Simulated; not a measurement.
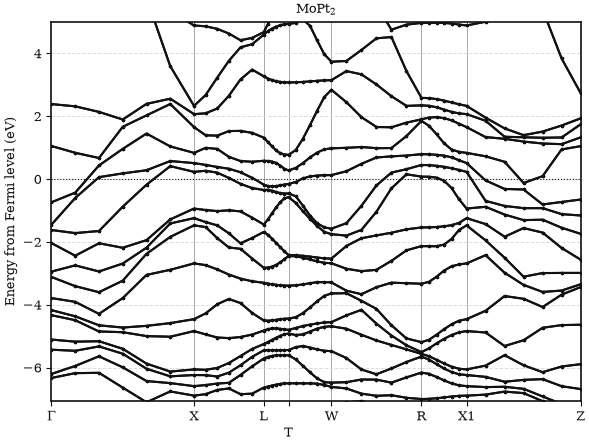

Band structure. Energies are counted from the Fermi level. The path runs straight from each named point to the next. The path has few k points, so lines between them are rough.

Structure: MoPt₂, space group Immm (No. 71), 3 atoms in the primitive cell; a = 4.76 Å, b = 4.76 Å, c = 4.76 Å, α = 146.47°, β = 131.47°, γ = 60.28°.

PBEsol, all-electron LAPW, relativistic spinors, spin-orbit coupling, no magnetisation, 9×9×9 k mesh, Fermi-Dirac smearing of 0.05 eV.

Metal, semiconductor or insulator?

A metal: bands cross the Fermi level along this path.

Which levels at X lie nearest to the Fermi level?

At X the nearest levels lie 0.94 eV below and 0.23 eV above the Fermi level.

Forces of over 1 eV/Å show positions far from the minimum, so gaps and moduli don't describe the material at rest. The k mesh is thin for a metal, so its Fermi level is uncertain. The cell is at 11 GPa in this functional. Bands are joined in order of energy, so crossings between the computed points show as kinks or gaps. In reduced coordinates of the cell that was run, X is (−0.278, 0.278, 0.278), L is (−0.084, 0.084, 0.471), T is (0, 0, 0.5), W is (0.25, 0.25, 0.25), R is (0, 0.5, 0), X1 is (0.278, 0.722, −0.278) and Z is (0.5, 0.5, −0.5).

The PBEsol band structure with spin-orbit coupling behind this (3 atoms in its input) took 19 min on 2 threads of Arm Neoverse V2, with a peak memory of 2.9 GiB. The command was `dft run input.yaml --threads 2 --pin off --max-ram 8192MiB --backend cpu --events-out ev --progress --plain --runs-dir out`. The host was shared, and the program was a development build.
